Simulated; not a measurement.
The calculation's input:

```
crystal:
  lattice:
    - [6.9526556348, 0.0, 0.0]
    - [-3.4763278174, 6.0211764035, 0.0]
    - [0.0, 0.0, 5.73582701]
  atoms:
    - { symbol: Ba, position: [0.66666667, 0.33333333, 0.25] }
    - { symbol: Ba, position: [0.33333333, 0.66666667, 0.75] }
    - { symbol: Nb, position: [0.0, 0.0, 0.0] }
    - { symbol: Nb, position: [0.0, 0.0, 0.5] }
    - { symbol: S, position: [0.82962653, 0.17037347, 0.75] }
    - { symbol: S, position: [0.65925306, 0.82962653, 0.25] }
    - { symbol: S, position: [0.17037347, 0.34074694, 0.25] }
    - { symbol: S, position: [0.82962653, 0.65925306, 0.75] }
    - { symbol: S, position: [0.34074694, 0.17037347, 0.75] }
    - { symbol: S, position: [0.17037347, 0.82962653, 0.25] }
basis:
  ecutwfc: 420
  fft_grid_basis: typed
kpoints:
  mp_grid: { grid: [6, 6, 6] }
hamiltonian:
  xc: pbe
  pseudopotentials: { kind: paw }
scf:
  occupations: { method: gaussian, width: 0.05 }
  n_extra_bands: 10
output:
  forces: true
  stress: false
  eigenvalues: true
  bader: false
  write_density: false
  volumetric_format: npy
  band_densities:
    - { e_range: [-0.25, 0.25] }
    - { e_range: [-1.2, 0.0] }
    - { e_range: [0.0, 1.2] }
    - { e_range: [-6.16, -4.1] }
    - { e_range: [-4.1, -2.05] }
    - { e_range: [-14.26, -12.14] }
  dos:
    e_range: [-30, 8]
    de: 0.02
    method: { smearing: { sigma: 0.03, scheme: gaussian } }
    projected: { site_lists: { Ba: [Ba], Nb: [Nb], S: [S] } }
checkpoint:
  read: start.run
  write: ck
  compress: false
  write_wavefunctions: false
  write_every: 100000
```

Run with:

```sh
dft run input.yaml --threads 2 --pin off --max-ram 4096MiB --backend cpu --events-out ev --progress --plain --runs-dir out
```

The picture shows the conventional cell (a = 6.95 Å, b = 6.95 Å, c = 5.74 Å, α = 90.00°, β = 90.00°, γ = 120.00°).

Space group P6_3/mmc. The cell comes from a database of computed structures, not from a measurement.

Theory: DFT PBE, scalar-relativistic, plane waves, PAW.

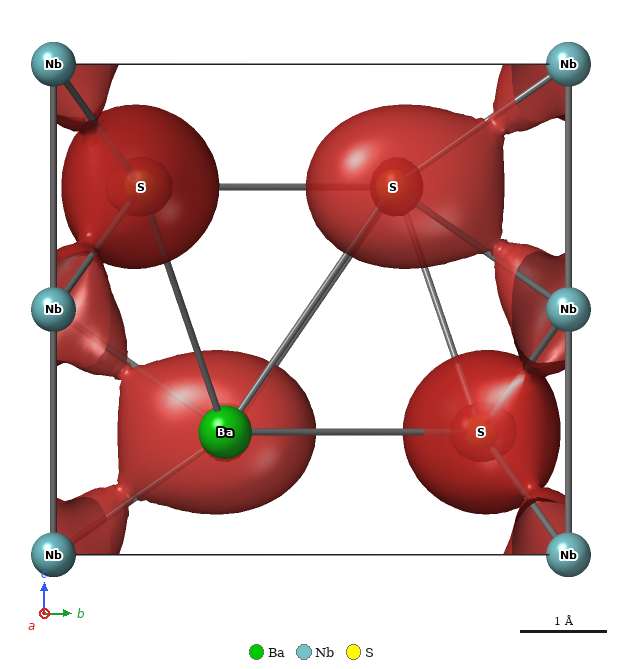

BaNbS3. Density of the Kohn–Sham states from −6.2 to −4.1 eV about the Fermi level (the lower third of the occupied valence band), scaled to one electron a cell: red surface at 0.01 1/Å³, in the conventional cell seen along the a axis.

In a PAW calculation such maps are meaningful between the atoms, not at the nuclei.

Question: Describe these states.

Answer: Löwdin projections on the PAW files' atomic orbitals give S 3p (70 %) and Nb 4d (25 %).
In space (atomic cells sized by Bader volumes) the density divides as S about 80 %, Nb about 15 % and Ba little.

Cost of the run: 30 s on 2 threads of Arm Neoverse N1, with other jobs on the host, peak memory 0.65 GiB.
